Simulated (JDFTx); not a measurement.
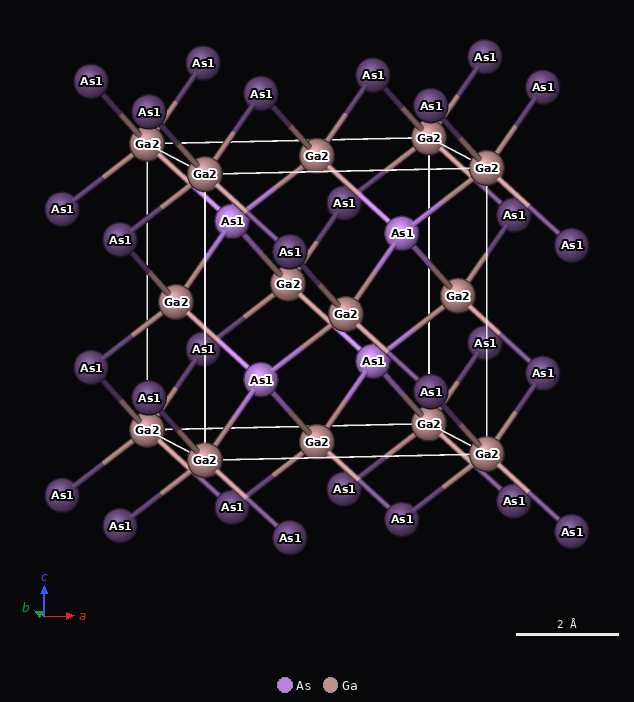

Figure 1. The structure (ball-and-stick view of the cell 4 times as large as that of the calculation, set on its symmetry axes, seen slightly off an axis; neighbours outside the cell are drawn fainter; atoms are numbered from 1 in the order of the input).

Run report: GaAs, single-point calculation at one volume of an equation of state

GaAs (2 atoms in the cell), computed with Kohn-Sham DFT of a periodic cell, r2SCAN, SG15-PBE-1.2, no spin polarisation (JDFTx 1.7.0 (patched build)).

The structure derives from an entry of the Crystallography Open Database. It belongs to a series of runs on one base structure; here: volume scaled by 1.0.

**What the program printed**
```
*************** JDFTx 1.7.0 (patched build) ***************

Input parsed successfully to the following command list (including defaults):
[... the input with its defaults ...]

---------- Setting up symmetries ----------

Found 48 point-group symmetries of the bravais lattice
Found 24 space-group symmetries with basis
Applied RMS atom displacement 0 bohrs to make symmetries exact.

---------- Initializing the Grid ----------
R =
[            0      5.34197      5.34197  ]
[      5.34197            0      5.34197  ]
[      5.34197      5.34197            0  ]
unit cell volume = 304.884
G =
[  -0.588096   0.588096   0.588096  ]
[   0.588096  -0.588096   0.588096  ]
[   0.588096   0.588096  -0.588096  ]
Minimum fftbox size, Smin = [  64  64  64  ]
Chosen fftbox size, S = [  64  64  64  ]

---------- Initializing tighter grid for wavefunction operations ----------
R =
[            0      5.34197      5.34197  ]
[      5.34197            0      5.34197  ]
[      5.34197      5.34197            0  ]
unit cell volume = 304.884
G =
[  -0.588096   0.588096   0.588096  ]
[   0.588096  -0.588096   0.588096  ]
[   0.588096   0.588096  -0.588096  ]
Minimum fftbox size, Smin = [  44  44  44  ]
Chosen fftbox size, S = [  48  48  48  ]

---------- Exchange Correlation functional ----------
Initialized LibXC exchange functional 'Re-regularized SCAN exchange by Furness et al'
Initialized LibXC correlation functional 'Re-regularized SCAN correlation by Furness et al'

---------- Setting up pseudopotentials ----------
Width of ionic core gaussian charges (only for fluid interactions / plotting) set to 0

Reading pseudopotential file 'pseudo/As.upf':
  'As' pseudopotential, 'PBE' functional
  Generated using ONCVPSP code by D. R. Hamann
  5 valence electrons, 0 orbitals, 6 projectors, 602 radial grid points, with lMax = 2
  Core radius for overlap checks: 2.53 bohrs.

Reading pseudopotential file 'pseudo/Ga.upf':
  'Ga' pseudopotential, 'PBE' functional
  Generated using ONCVPSP code by D. R. Hamann
  13 valence electrons, 0 orbitals, 6 projectors, 602 radial grid points, with lMax = 2
  Core radius for overlap checks: 2.11 bohrs.

Initialized 2 species with 2 total atoms.

Folded 1 k-points by 6x6x6 to 216 k-points.

---------- Setting up k-points, bands, fillings ----------
Adding inversion symmetry to k-mesh for non-inversion-symmetric unit cell.
Reduced to 16 k-points under symmetry.
Computing the number of bands and number of electrons
Calculating initial fillings.
nElectrons:  18.000000   nBands: 15   nStates: 16

----- Setting up reduced wavefunction bases (one per k-point) -----
average nbasis = 3684.847 , ideal nbasis = 3683.994

---------- Setting up ewald sum ----------
Optimum gaussian width for ewald sums = 2.426231 bohr.
Real space sum over 1331 unit cells with max indices [  5  5  5  ]
Reciprocal space sum over 2197 terms with max indices [  6  6  6  ]

---------- Allocating electronic variables ----------
Initializing wave functions:  (No orbitals for LCAO)  bandwidth-limited random numbers

Setting the auxilliary hamiltonian equal to the subspace hamiltonian.

-------- Electronic minimization -----------
Will mix electronic and kinetic density at each iteration.
	FillingsUpdate:  mu: +0.826371314  nElectrons: 18.000000
	FillingsUpdate:  mu: -0.254787218  nElectrons: 18.000000
SCF: Cycle:  0   F: -51.488805735866748   dF: -1.328e+01   |Residual|: 5.409e+00   |deigs|: 1.441e+00
	FillingsUpdate:  mu: -0.252108562  nElectrons: 18.000000
SCF: Cycle:  1   F: -57.786853878818256   dF: -6.298e+00   |Residual|: 1.309e+01   |deigs|: 5.209e-01
	FillingsUpdate:  mu: -0.252780691  nElectrons: 18.000000
SCF: Cycle:  2   F: -55.050599254669024   dF: +2.736e+00   |Residual|: 2.513e+01   |deigs|: 6.818e-01
	FillingsUpdate:  mu: -0.281050134  nElectrons: 18.000000
SCF: Cycle:  3   F: -54.031612041068669   dF: +1.019e+00   |Residual|: 2.925e+01   |deigs|: 9.375e-02
	FillingsUpdate:  mu: -0.266848710  nElectrons: 18.000000
SCF: Cycle:  4   F: -61.492786169543692   dF: -7.461e+00   |Residual|: 2.785e+01   |deigs|: 7.991e-01
	FillingsUpdate:  mu: +0.270907175  nElectrons: 18.000000
SCF: Cycle:  5   F: -70.158867206829498   dF: -8.666e+00   |Residual|: 1.392e+01   |deigs|: 1.558e+00
	FillingsUpdate:  mu: +0.177715319  nElectrons: 18.000000
SCF: Cycle:  6   F: -70.814295197671882   dF: -6.554e-01   |Residual|: 1.595e+01   |deigs|: 3.546e-01
	FillingsUpdate:  mu: +0.160335018  nElectrons: 18.000000
SCF: Cycle:  7   F: -68.525920493278491   dF: +2.288e+00   |Residual|: 1.485e+01   |deigs|: 4.538e-01
	FillingsUpdate:  mu: +0.314962610  nElectrons: 18.000000
SCF: Cycle:  8   F: -71.288407267337121   dF: -2.762e+00   |Residual|: 9.748e+00   |deigs|: 5.804e-01
	FillingsUpdate:  mu: +0.285887228  nElectrons: 18.000000
SCF: Cycle:  9   F: -71.328428886048087   dF: -4.002e-02   |Residual|: 9.708e+00   |deigs|: 2.003e-02
	FillingsUpdate:  mu: +0.264123209  nElectrons: 18.000000
SCF: Cycle: 10   F: -71.292528311765750   dF: +3.590e-02   |Residual|: 9.609e+00   |deigs|: 5.758e-02
	FillingsUpdate:  mu: +0.265461743  nElectrons: 18.000000
SCF: Cycle: 11   F: -71.314309783548325   dF: -2.178e-02   |Residual|: 9.472e+00   |deigs|: 2.024e-02
	FillingsUpdate:  mu: +0.261135371  nElectrons: 18.000000
SCF: Cycle: 12   F: -71.313194027002041   dF: +1.116e-03   |Residual|: 9.617e+00   |deigs|: 3.110e-03
	FillingsUpdate:  mu: -0.027714746  nElectrons: 18.000000
SCF: Cycle: 13   F: -44.886430811008978   dF: +2.643e+01   |Residual|: 1.035e+01   |deigs|: 1.662e+00
	FillingsUpdate:  mu: +0.218580347  nElectrons: 18.000000
SCF: Cycle: 14   F: -71.175808518661313   dF: -2.629e+01   |Residual|: 1.122e+01   |deigs|: 1.695e+00
	FillingsUpdate:  mu: +0.238885209  nElectrons: 18.000000
SCF: Cycle: 15   F: -71.222498071065758   dF: -4.669e-02   |Residual|: 1.186e+01   |deigs|: 1.131e-01
	FillingsUpdate:  mu: +0.324408790  nElectrons: 18.000000
SCF: Cycle: 16   F: -71.190830086395309   dF: +3.167e-02   |Residual|: 2.784e+00   |deigs|: 2.335e-01
	FillingsUpdate:  mu: +0.287685007  nElectrons: 18.000000
SCF: Cycle: 17   F: -71.140840723646647   dF: +4.999e-02   |Residual|: 1.407e+00   |deigs|: 3.683e-02
	FillingsUpdate:  mu: +0.222618942  nElectrons: 18.000000
SCF: Cycle: 18   F: -71.392158748881826   dF: -2.513e-01   |Residual|: 1.182e+00   |deigs|: 1.408e-01
	FillingsUpdate:  mu: +0.236304410  nElectrons: 18.000000
SCF: Cycle: 19   F: -71.403198654908522   dF: -1.104e-02   |Residual|: 8.625e-01   |deigs|: 2.009e-02
	FillingsUpdate:  mu: +0.243354391  nElectrons: 18.000000
SCF: Cycle: 20   F: -71.406462425928837   dF: -3.264e-03   |Residual|: 7.847e-01   |deigs|: 1.158e-02
	FillingsUpdate:  mu: +0.247733426  nElectrons: 18.000000
SCF: Cycle: 21   F: -71.409281921943943   dF: -2.819e-03   |Residual|: 7.750e-01   |deigs|: 3.546e-03
	FillingsUpdate:  mu: +0.245923606  nElectrons: 18.000000
SCF: Cycle: 22   F: -71.407770141831762   dF: +1.512e-03   |Residual|: 8.673e-01   |deigs|: 1.937e-03
	FillingsUpdate:  mu: +0.249527206  nElectrons: 18.000000
SCF: Cycle: 23   F: -71.411420255053855   dF: -3.650e-03   |Residual|: 6.992e-01   |deigs|: 3.567e-03
	FillingsUpdate:  mu: +0.274434418  nElectrons: 18.000000
SCF: Cycle: 24   F: -71.403500511420063   dF: +7.920e-03   |Residual|: 8.562e-01   |deigs|: 2.531e-02
	FillingsUpdate:  mu: +0.284801402  nElectrons: 18.000000
SCF: Cycle: 25   F: -71.356218430426395   dF: +4.728e-02   |Residual|: 1.250e+00   |deigs|: 5.643e-02
	FillingsUpdate:  mu: +0.276737453  nElectrons: 18.000000
SCF: Cycle: 26   F: -71.419907369366271   dF: -6.369e-02   |Residual|: 1.762e-01   |deigs|: 3.022e-02
	FillingsUpdate:  mu: +0.273007021  nElectrons: 18.000000
SCF: Cycle: 27   F: -71.420549672594746   dF: -6.423e-04   |Residual|: 5.822e-02   |deigs|: 4.631e-03
	FillingsUpdate:  mu: +0.270521833  nElectrons: 18.000000
SCF: Cycle: 28   F: -71.420696929185056   dF: -1.473e-04   |Residual|: 6.029e-03   |deigs|: 2.924e-03
	FillingsUpdate:  mu: +0.270418323  nElectrons: 18.000000
SCF: Cycle: 29   F: -71.420700915128762   dF: -3.986e-06   |Residual|: 8.508e-03   |deigs|: 1.009e-04
	FillingsUpdate:  mu: +0.270357931  nElectrons: 18.000000
SCF: Cycle: 30   F: -71.420702045770142   dF: -1.131e-06   |Residual|: 1.557e-03   |deigs|: 3.178e-04
	FillingsUpdate:  mu: +0.270289796  nElectrons: 18.000000
SCF: Cycle: 31   F: -71.420702385763363   dF: -3.400e-07   |Residual|: 4.020e-04   |deigs|: 1.057e-04
	FillingsUpdate:  mu: +0.270306600  nElectrons: 18.000000
SCF: Cycle: 32   F: -71.420702433552179   dF: -4.779e-08   |Residual|: 2.847e-04   |deigs|: 1.364e-05
	FillingsUpdate:  mu: +0.270323383  nElectrons: 18.000000
SCF: Cycle: 33   F: -71.420702448067914   dF: -1.452e-08   |Residual|: 1.631e-04   |deigs|: 2.505e-05
	FillingsUpdate:  mu: +0.270316592  nElectrons: 18.000000
SCF: Cycle: 34   F: -71.420702450232454   dF: -2.165e-09   |Residual|: 4.823e-05   |deigs|: 1.366e-05
	FillingsUpdate:  mu: +0.270315676  nElectrons: 18.000000
SCF: Cycle: 35   F: -71.420702450735035   dF: -5.026e-10   |Residual|: 3.079e-05   |deigs|: 7.111e-06
	FillingsUpdate:  mu: +0.270316048  nElectrons: 18.000000
SCF: Cycle: 36   F: -71.420702450836998   dF: -1.020e-10   |Residual|: 1.048e-05   |deigs|: 1.998e-06
SCF: Converged (|Delta E|<1.000000e-09 for 2 iters).

Setting wave functions to eigenvectors of Hamiltonian

# Stress tensor in Cartesian coordinates [Eh/a0^3]:
[  6.51821e-06            0            0  ]
[            0  6.51821e-06            0  ]
[            0            0  6.51821e-06  ]

# Ionic positions in lattice coordinates:
ion As   0.750000000000000   0.750000000000000   0.750000000000000 1
ion Ga   0.000000000000000   0.000000000000000   0.000000000000000 1

# Forces in Cartesian coordinates:
force As  -0.000000000000000  -0.000000000000000   0.000000000000000 1
force Ga   0.000000000000000  -0.000000000000000  -0.000000000000000 1

# Energy components:
   Eewald =      -46.5050576608853348
       EH =       26.3663478322036724
     Eloc =      -62.6163108622382012
      Enl =      -40.9504439658405204
      Exc =      -10.0145107883885984
       KE =       62.2992740706090444
-------------------------------------
     Etot =      -71.4207013745399308
       TS =        0.0000010762970724
-------------------------------------
        F =      -71.4207024508369983

IonicMinimize: Iter:   0  F: -71.420702450836998  |grad|_K:        nan
IonicMinimize: None of the convergence criteria satisfied after 0 iterations.

Dumping 'run.eigStats' ...
	eMin: -0.286166 at state 12 ( [ +0.000000 +0.500000 +0.500000 ] spin 0 )
	HOMO: +0.258390 at state 0 ( [ +0.000000 +0.000000 +0.000000 ] spin 0 )
	mu  : +0.270316
	LUMO: +0.280216 at state 0 ( [ +0.000000 +0.000000 +0.000000 ] spin 0 )
	eMax: +0.767170 at state 12 ( [ +0.000000 +0.500000 +0.500000 ] spin 0 )
	HOMO-LUMO gap: +0.021826
	Optical gap  : +0.021826 at state 0 ( [ +0.000000 +0.000000 +0.000000 ] spin 0 )
Done!
```

This output came from the following input.

**The input**
```
include GaAs.lattice
coords-type Lattice
include GaAs.ionpos

ion-species pseudo/As.upf
ion-species pseudo/Ga.upf
elec-cutoff 40 320
elec-ex-corr mgga-x-r2scan mgga-c-r2scan
kpoint-folding 6 6 6
elec-smearing Fermi 0.0018374661
elec-n-bands 15
electronic-SCF nIterations 100 energyDiffThreshold 1e-09
electronic-minimize nIterations 30 energyDiffThreshold 1e-7
forces-output-coords Cartesian

dump-name run.$VAR
dump End Ecomponents EigStats BandEigs Kpoints Forces Stress
```

**File GaAs.lattice**
```
lattice \
    0.0000000000     5.3419722954     5.3419722954 \
    5.3419722954     0.0000000000     5.3419722954 \
    5.3419722954     5.3419722954     0.0000000000
```

**File GaAs.ionpos**
```
ion As     0.7500000000     0.7500000000     0.7500000000 1
ion Ga     0.0000000000     0.0000000000     0.0000000000 1
```

Command:
```bash
jdftx -c 1 -i GaAs.in -o GaAs.out
```

**Summary**

- outcome: converged
- space group (tolerance 0.01 Å): F-43m (216)
- electrons treated: 18
- free energy: −1943.4563 eV
- Fermi energy: 7.356 eV
- gap on the k-point mesh: 0.59 eV
- pressure: −0.19 GPa
- largest force (length of the vector): under 0.001 eV/Å
- hardware: 1 thread of Arm Neoverse V1, 24 GiB of memory available, shared host
- wall time: 8.8 min
- peak memory: 0.2 GiB

**Remarks**

Points of doubt noted for this run: metagga forces on grid.
